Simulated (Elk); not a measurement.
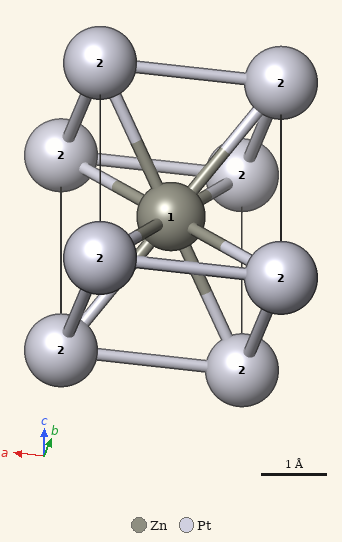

*The input geometry (ball-and-stick view of the cell of the calculation, seen at an oblique angle; atoms are numbered from 1 in the order of the input).*

**Single-point calculation of ZnPt**

System: ZnPt (P4/mmm, 2 atoms in the cell).
Method: DFT, PBEsol, all-electron APW+lo, Dirac cores, scalar-relativistic bands; ground state, no spin polarisation (Elk 11.2.3 (patched build)).

The structure derives from an entry of the Crystallography Open Database.

## Standard output
```
┌─────────────────────────────────┐
│ Elk code version 11.2.3 started │
└─────────────────────────────────┘

Info(readinput): the functional depends on the density's gradient
 twice the muffin-tin radial points are taken where nrmtscf is not given

┌──────────────────┐
│ Current task : 0 │
└──────────────────┘

Info(findsymcrys): atomic basis shift (lattice) :
  0.5000000000      0.5000000000      0.5000000000
See GEOMETRY.OUT for new atomic positions

Warning(gndstate): core states of species 1 leak from the muffin-tin :   0.3823537457E-03

Warning(gndstate): core states of species 2 leak from the muffin-tin :   0.7940985004E-03

┌──────────────────┐
│ Elk code stopped │
└──────────────────┘
```

## INFO.OUT (set-up, first and last loops)
```
┌─────────────────────────┐
│ Elk code version 11.2.3 │
└─────────────────────────┘

All units are atomic (Hartree, Bohr, etc.)

┌─────────────────────────────────────────────────┐
│ Ground-state run starting from atomic densities │
└─────────────────────────────────────────────────┘

Lattice vectors :
   5.412175621       0.000000000       0.000000000
   0.000000000       5.412175621       0.000000000
   0.000000000       0.000000000       6.632938697

Reciprocal lattice vectors :
   1.160935222       0.000000000       0.000000000
   0.000000000       1.160935222       0.000000000
   0.000000000       0.000000000      0.9472702212

Unit cell volume      :    194.2896853
Brillouin zone volume :    1.276702945

Muffin-tin inner radius fraction :   0.1000000000E-01

Nuclei treated as point charges

Species : 1 (Zn)
 parameters loaded from : Zn.in
 name : zinc
 nuclear charge    :   -30.00000000
 electronic charge :    30.00000000
 atomic mass :    119233.3130
 muffin-tin radius :    2.140000000
 number of radial points in muffin-tin :    749
 inner part over the whole radius :   0.9880304341E-02
 number on inner part of muffin-tin    :    533
 approximate nuclear radius :   0.7484757725E-04
 number of mesh points to nuclear radius :    269
 atomic positions (lattice), magnetic fields (Cartesian) :
  1 :   0.00000000  0.00000000  0.00000000    0.00000000  0.00000000  0.00000000

Species : 2 (Pt)
 parameters loaded from : Pt.in
 name : platinum
 nuclear charge    :   -78.00000000
 electronic charge :    78.00000000
 atomic mass :    355605.4401
 muffin-tin radius :    2.490000000
 number of radial points in muffin-tin :   1049
 inner part over the whole radius :   0.9751478755E-02
 number on inner part of muffin-tin    :    757
 approximate nuclear radius :   0.1029052813E-03
 number of mesh points to nuclear radius :    412
 atomic positions (lattice), magnetic fields (Cartesian) :
  1 :   0.50000000  0.50000000  0.50000000    0.00000000  0.00000000  0.00000000

Total number of atoms per unit cell :    2
Total muffin-tin volume :    105.7191711
 ratio of muffin-tin to unit cell volume :   0.5441316711

Spin treatment :
 spin-unpolarised

Number of Bravais lattice symmetries :   16
Number of crystal symmetries         :   16
Crystal has inversion symmetry
Real symmetric eigensolver will be used

k-point grid :     10    10     8
k-point offset :    0.000000000       0.000000000       0.000000000
k-point set is reduced with full crystal symmetry group
Total number of k-points :      105

Muffin-tin radius times maximum |G+k| :    7.500000000
 using average radius
Maximum |G+k| for APW functions       :    3.239740821
Maximum (1/2)|G+k|²                   :    5.247960293
Maximum |G| for potential and density :    14.00000000
Constant for pseudocharge density :    9
 order of it for each species :   16  16
 order of it for pair densities of each species (exact exchange by exxq0 0: 17) :    9  13
Radial integration step length :    4

G-vector grid sizes :     25    25    30
Number of G-vectors :     8893

Maximum angular momentum used for
 APW functions            :    9
 outer part of muffin-tin :    7
 inner part of muffin-tin :    2

Total nuclear charge    :   -108.0000000
Total core charge       :    60.00000000
Total valence charge    :    48.00000000
Total excess charge     :    0.000000000
Total electronic charge :    108.0000000

Effective Wigner radius, rₛ :   0.7544766324

Number of empty states         :     10
Total number of valence states :     35
Total number of core states    :     60

Third-order local-orbitals added for an l without core states : T
Total number of local-orbitals :     60

Exchange-correlation functional :     22     0     0
 PBEsol, Phys. Rev. Lett. 100, 136406 (2008)
 gradient requirement :    1
 generalised gradient approximation (GGA)

Smearing type :    3
 Fermi-Dirac
Smearing width :   0.1000000000E-02
Effective electronic temperature (K) :    315.7750248

Mixing type :    3
 Broyden mixing, J. Phys. A: Math. Gen. 17, L317 (1984)

Kohn-Sham potential initialised from atomic data

┌──────────────────────────────┐
│ Self-consistent loop started │
└──────────────────────────────┘

┌─────────────────┐
│ Loop number : 1 │
└─────────────────┘

Energies :
 Fermi                       :     0.21525219619854
 sum of occupied eigenvalues :     -12362.391221741
 electron kinetic            :      22919.462256944
 core electron kinetic       :      21890.646251072
 Coulomb                     :     -42734.417219475
 Coulomb potential           :     -34734.716766929
 nuclear-nuclear             :     -2026.2913080487
 electron-nuclear            :     -46730.967554562
 Hartree                     :      6022.8416431358
 Madelung                    :     -25367.058836011
 xc potential                :     -547.13671175658
 exchange                    :     -414.80543786206
 correlation                 :     -7.0335361036430
 electron entropic           :    -0.64469931342056E-04
 total energy                :     -20236.794000967

Charges :
 core                        :    60.00000000
 valence                     :    48.00000000
 interstitial                :    3.324934620
 muffin-tins (core leakage)
  species : 1 (Zn)
   atom 1                    :    28.40243469     (  0.4038300186E-03)
  species : 2 (Pt)
   atom 1                    :    76.27263069     (  0.8673600263E-03)
 total in muffin-tins        :    104.6750654
 total calculated charge     :    107.9980315
 total charge                :    108.0000000
 error                       :   0.1968468513E-02

[... loops left out ...]

┌──────────────────┐
│ Loop number : 16 │
└──────────────────┘

Energies :
 Fermi                       :     0.35443916721363
 sum of occupied eigenvalues :     -12352.718456024
 electron kinetic            :      22929.238950959
 core electron kinetic       :      21891.594863037
 Coulomb                     :     -42743.154115234
 Coulomb potential           :     -34725.962108361
 nuclear-nuclear             :     -2026.2913080487
 electron-nuclear            :     -46757.506691692
 Hartree                     :      6040.6438845072
 Madelung                    :     -25380.173061054
 xc potential                :     -555.99529862252
 exchange                    :     -415.36587721069
 correlation                 :     -7.0374595642629
 electron entropic           :    -0.51413463081887E-04
 total energy                :     -20236.318552463

Charges :
 core                        :    60.00000000
 valence                     :    48.00000000
 interstitial                :    3.072095881
 muffin-tins (core leakage)
  species : 1 (Zn)
   atom 1                    :    28.43524402     (  0.3823537457E-03)
  species : 2 (Pt)
   atom 1                    :    76.49266010     (  0.7940985004E-03)
 total in muffin-tins        :    104.9279041
 total calculated charge     :    107.9981767
 total charge                :    108.0000000
 error                       :   0.1823276740E-02

┌──────────────────────────────┐
│ Self-consistent loop stopped │
└──────────────────────────────┘

Warning : core states of species 1 leak from the muffin-tin :   0.3823537457E-03

Warning : core states of species 2 leak from the muffin-tin :   0.7940985004E-03

Wrote STATE.OUT
```

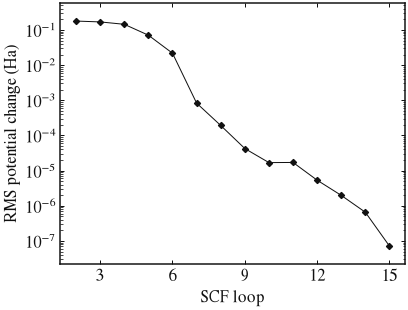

*Convergence of the self-consistent field: RMS potential change against the SCF loop.*

The residual falls almost steadily, with no more than small rises.

The run was set up as follows.

## Input (elk.in)
```
tasks
  0

xctype
  22

rgkmax
  7.5

gmaxvr
  14.0

lmaxapw
  9

lmaxo
  7

lmaxi
  2

nrmtscf
  1.5

lradstp
  4

nempty
  5

epspot
  1e-06

epsengy
  0.0001

maxscl
  150

swidth
  0.001

sppath
  './'

avec
  5.41217562093 0.00000000000 0.00000000000
  0.00000000000 5.41217562093 0.00000000000
  0.00000000000 0.00000000000 6.63293869744

atoms
  2
  'Zn.in'
  1
  0.500000000000 0.500000000000 0.500000000000   0.000 0.000 0.000
  'Pt.in'
  1
  0.000000000000 0.000000000000 0.000000000000   0.000 0.000 0.000

ngridk
  10 10 8
```

Run as:
```bash
OMP_NUM_THREADS=1 elk
```

## Summary

- outcome: converged
- space group (tolerance 0.01 Å): P4/mmm (123)
- total energy: −20236.318552 hartree
- Fermi energy: 0.354439 hartree
- hardware: 1 thread of Arm Neoverse V1, 112 GiB of memory available, shared host
- wall time: 37 s
- peak memory: 0.07 GiB

Warnings of the run: core states of species 1 leak from the muffin-tin; core states of species 2 leak from the muffin-tin. Spin–orbit coupling is left out, which matters for Pt.
